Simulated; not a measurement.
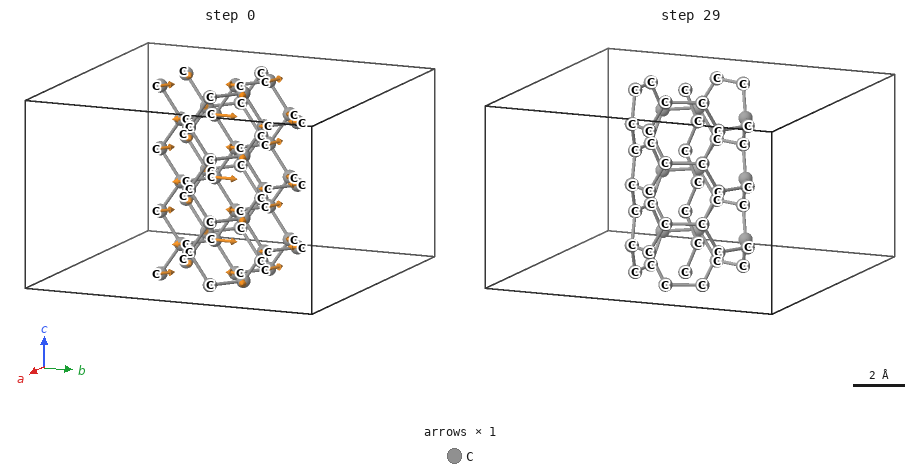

The structure of a wire of composition C before (left) and after (right) a relaxation, at one scale. The orange arrows give the displacements (the part carried along by the change of the cell is left out), at their true length.

Style: ball-and-stick. Shown: the 3 repeat of the cell, with the vacuum cut short (origin shifted), slightly off an axis.

Case: wire along [1 1 0], 15 atoms a period.

The calculation used DFT PBE, scalar-relativistic, plane waves, PAW.

The input:
```yaml
crystal:
  lattice:
    - [14.1, 0.0, 0.0]
    - [0.0, 14.7, 0.0]
    - [0.0, 0.0, 2.5254132908]
  atoms:
    - { symbol: C, position: [0.5, 0.5, 0.0], spin: 0.3 }
    - { symbol: C, position: [0.5895536628, 0.5607393491, 0.0], spin: 0.3 }
    - { symbol: C, position: [0.5895536628, 0.3177819527, 0.0], spin: 0.3 }
    - { symbol: C, position: [0.4104463372, 0.6214786982, 0.5], spin: 0.3 }
    - { symbol: C, position: [0.4104463372, 0.3785213018, 0.5], spin: 0.3 }
    - { symbol: C, position: [0.5, 0.6822180473, 0.5], spin: 0.3 }
    - { symbol: C, position: [0.5, 0.4392606509, 0.5], spin: 0.3 }
    - { symbol: C, position: [0.5895536628, 0.6214786982, 0.5], spin: 0.3 }
    - { symbol: C, position: [0.5895536628, 0.3785213018, 0.5], spin: 0.3 }
    - { symbol: C, position: [0.3208926744, 0.4392606509, 0.5], spin: 0.3 }
    - { symbol: C, position: [0.6791073256, 0.4392606509, 0.5], spin: 0.3 }
    - { symbol: C, position: [0.3208926744, 0.5, 0.0], spin: 0.3 }
    - { symbol: C, position: [0.6791073256, 0.5, 0.0], spin: 0.3 }
    - { symbol: C, position: [0.4104463372, 0.5607393491, 0.0], spin: 0.3 }
    - { symbol: C, position: [0.4104463372, 0.3177819527, 0.0], spin: 0.3 }
basis:
  ecutwfc: 420
kpoints:
  mp_grid: { grid: [1, 1, 13] }
hamiltonian:
  xc: pbe
scf:
  occupations: { method: gaussian, width: 0.05 }
  lower_state_search: "off"
output:
  forces: true
  stress: true
  eigenvalues: true
  populations: true
  write_density: true
  write_potential: true
  elf: true
  volumetric_format: npy
magnetization:
  spin_polarized: true
relax:
  adjacent_minimum: "off"
  f_tol: 0.02
  max_steps: 45
  cell: { fix: [a, b, alpha, beta, gamma], stress_tol: 0.03 }
```

Launched with:
```bash
dft run input.yaml --threads 4 --pin off --max-ram 11264MiB --backend cpu --events-out ev --progress --plain --runs-dir out
```

Summarise the run.

Answer. After 23 accepted moves (29 points after the start) the energy has fallen by 9.432 eV per cell of the calculation. Largest force component: 5.9 eV/Å at the start, 0.0061 eV/Å at the end. The line search rejected the trial steps at points 5, 11, 18, 20 of the run, counted from 0. At 2 points the geometry stayed and the basis and grid were re-selected for the new cell (energy shift of 10.4 meV per cell of the calculation at most each time). C7 moves most relative to the structure's centre: 0.98 Å. Along the periodic axis the drawn cell goes c 7.576 → 7.353 Å (−2.9 %). Some distances before and after: C5–C7 1.546 → 2.646 Å, C1–C14 1.546 → 2.568 Å, C3–C15 2.525 → 1.538 Å, C1–C15 2.961 → 1.981 Å. New near contacts form: C3–C15 (2.53 → 1.54 Å). Near contacts open: C1–C14 (1.55 → 2.57 Å), C1–C2 (1.55 → 2.57 Å), C5–C7 (1.55 → 2.65 Å), C7–C9 (1.55 → 2.65 Å). Among the angles between lasting bonds that change: C7–C1–C7 109.5° → 133.2°, C4–C6–C8 109.5° → 126.3°, C6–C4–C14 109.5° → 122.3°. The program noted that the starting moments weren't kept. The run may lie on a higher electronic state than the lowest, so the end point isn't shown to be the ground-state structure. The run took 8.6 min on 4 threads of Intel(R) Xeon(R) Platinum 8375C CPU @ 2.90GHz (Ice Lake), with other jobs on the host, peak memory 1.4 GiB.
